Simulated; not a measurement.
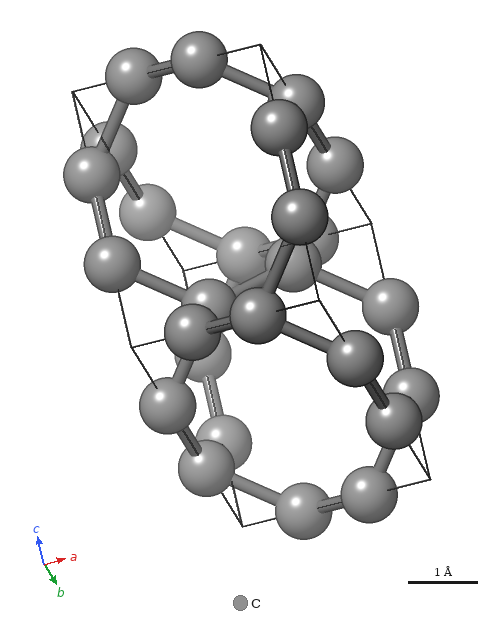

Ball-and-stick representation of a periodic structure, projected from a general direction. The wireframe shows the simulation cell.

Input deck:
```yaml
crystal:
  lattice:
    - [-2.4827102475, 2.4827102475, 2.374242324]
    - [2.4827102475, -2.4827102475, 2.374242324]
    - [2.4827102475, 2.4827102475, -2.374242324]
  atoms:
    - { symbol: C, position: [0.3254710859, 0.0, 0.0] }
    - { symbol: C, position: [0.6745289141, 0.6745289141, 0.6745289141] }
    - { symbol: C, position: [0.0, 0.3254710859, 0.0] }
    - { symbol: C, position: [0.0, 0.0, 0.3254710859] }
    - { symbol: C, position: [0.0, 0.6745289141, 0.0] }
    - { symbol: C, position: [0.3254710859, 0.3254710859, 0.3254710859] }
    - { symbol: C, position: [0.6745289141, 0.0, 0.0] }
    - { symbol: C, position: [0.0, 0.0, 0.6745289141] }
basis:
  ecutwfc: 420
kpoints:
  mp_grid: { grid: [8, 8, 8] }
hamiltonian:
  xc: lda
scf:
  occupations: { method: gaussian, width: 0.05 }
output:
  forces: true
  stress: true
  eigenvalues: true
```
Run as:
```sh
dft run input.yaml --threads 2 --pin off --max-ram 5120MiB --backend cpu --events-out ev --progress --plain --runs-dir out
```

Calculation details: DFT LDA, scalar-relativistic, plane waves, PAW; a basis cut at 420 eV, 8×8×8 k-mesh, Gaussian smearing of 0.05 eV, no spin polarisation.

Classify it as metallic or gapped, with the value.

Answer. A semiconductor at this level, with a gap of 2.44 eV on the k-mesh (the true edges may lie between mesh points, so the gap can be somewhat smaller).

What is the pressure at this volume?

Answer. The computed pressure is -13.3 GPa (stretched: it would shrink). The stress isn't hydrostatic: its largest component is 21.6 GPa in size.

The model was built from a structure listed in the Materials Project. The cell was then strained or its atoms displaced on purpose. It was the input of a calculation with the program.

At this level of theory the run's own cell isn't at rest (stretched, at -13 GPa and forces up to 0.8 eV/Å), so its distances can differ from those at equilibrium, the more so the softer the solid.

Run time: the LDA single point behind this (8 atoms in its input) took 0.78 s (wall time) on 2 threads of AMD EPYC 9R45 (Zen 5), with a peak memory of 0.39 GiB. The host was shared, and the program was a development build.
